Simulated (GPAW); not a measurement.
```yaml
crystal:
  lattice:
    - [3.41200, 0.00000, 0.00000]
    - [-1.70600, 2.95488, 0.00000]
    - [0.00000, 0.00000, 5.69500]
  atoms:
    - { symbol: Ti, position: [0.00000, 0.00000, 0.00000] }
    - { symbol: S, position: [0.66667, 0.33333, 0.75000] }
    - { symbol: S, position: [0.33333, 0.66667, 0.25000] }
```

Space group P-3m1.

The calculation used GPAW, GPAW Kohn-Sham DFT of a periodic cell, PBE, GPAW PAW data sets (gpaw-data 1.2.1), newer versions.

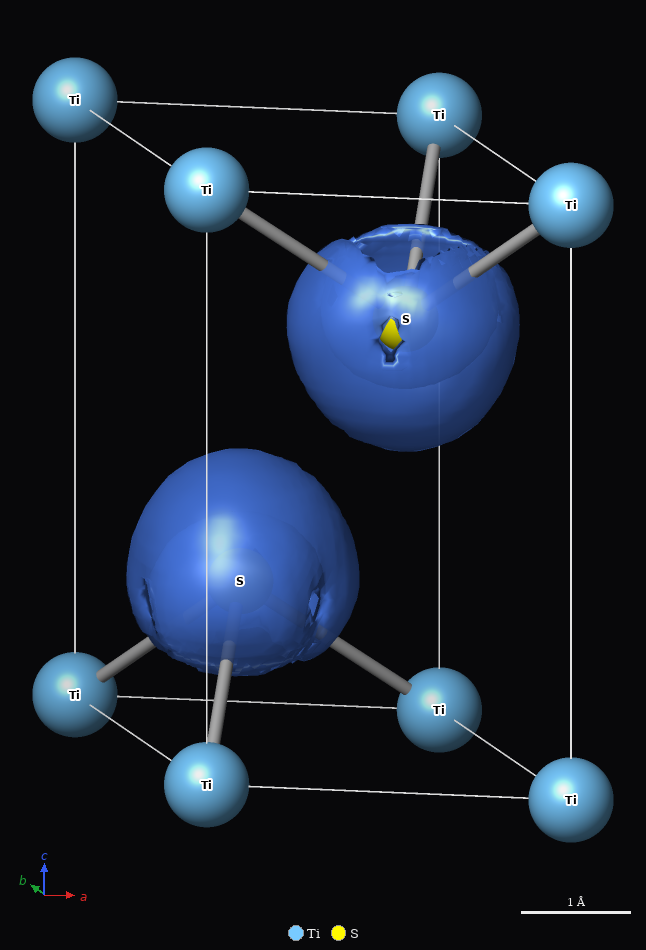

TiS₂. Isosurface of the electron localisation function at 0.8 (blue), seen slightly off an axis. Only the valence region is drawn (cores and ρ < 0.01 e/Å³ removed). Sticks mark near contacts.

Question: Identify the bonds, lone pairs and shells in this picture.

Answer: At this value the surface marks out two regions wrapped around S (the valence shell of each), counted in one cell of 3 atoms. Any copies at cell faces, edges or corners count once. Along the contacts the grid gives the following. Ti–S (2.43 Å): the ELF peaks at about 0.85 in the valence shell of S, 0.9 Å from its nucleus, and is about 0.50 at the midpoint.

The GPAW run behind this (3 atoms in its input) took 15 s of wall time on one thread of Arm Neoverse V2. The host was shared with other jobs.
